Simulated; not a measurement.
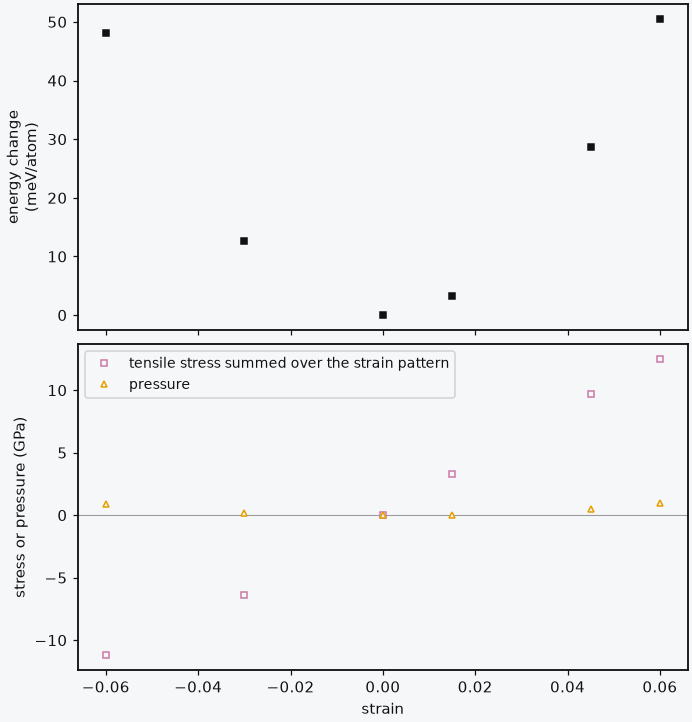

Plotted: energy change, tensile stress summed over the strain pattern and pressure against strain for Ge, space group Ia-3 (No. 206).

Structure:
```yaml
crystal:
  lattice:
    - [-3.46966, 3.46966, 3.46966]
    - [3.46966, -3.46966, 3.46966]
    - [3.46966, 3.46966, -3.46966]
  atoms:
    - { symbol: Ge, position: [0.50000, 0.00000, 0.79584] }
    - { symbol: Ge, position: [0.79584, 0.50000, 0.00000] }
    - { symbol: Ge, position: [0.00000, 0.79584, 0.50000] }
    - { symbol: Ge, position: [0.70416, 0.70416, 0.70416] }
    - { symbol: Ge, position: [0.50000, 0.00000, 0.20416] }
    - { symbol: Ge, position: [0.20416, 0.50000, 0.00000] }
    - { symbol: Ge, position: [0.00000, 0.20416, 0.50000] }
    - { symbol: Ge, position: [0.29584, 0.29584, 0.29584] }
```

Computed with an electronic-structure code: homogeneous strain of a crystal along one Voigt pattern with engineering shear, fractional coordinates fixed, by plane-wave density functional theory with PAW datasets, free energies less that of the undisturbed cell, pressure positive in compression; scalar-relativistic. Level: PBEsol, no spin polarisation.

```tsv
setting	value
wave cutoff	420 eV
k mesh	8×8×8
occupations	Gaussian
smearing width	0.15 eV
k shift	(0, 0, 0) (mesh steps)
start	relaxed
strain pattern	(1, -1, 0, 0, 0, 0) (xx yy zz yz xz xy with engineering shear)
```

### Is the starting structure at a minimum along this coordinate?

Yes: the energy rises on both sides of the starting structure, which is therefore a minimum along this path.

### What does the tensile stress summed over the strain pattern do across the range?

It rises from −11.2 GPa at strain −0.060 to 12.5 GPa at 0.060, and changes sign near 0.000.

### How does the pressure vary with strain?

It goes from 0.932 GPa at strain −0.060 to 0.951 GPa at 0.060, not monotonically, with a low of −0.021 GPa at 0.000.

Time and hardware: 6 of the runs behind this (PBEsol single point; inputs of 8 atoms) took 11 to 42 s of wall time each (median 29 s), on 2 threads of Arm Neoverse V2. Launch command: `dft run input.yaml --threads 2 --pin off --max-ram 5120MiB --backend cpu --events-out ev --progress --plain --runs-dir out`. The hosts were shared, so the times are rough. The program was a development build.
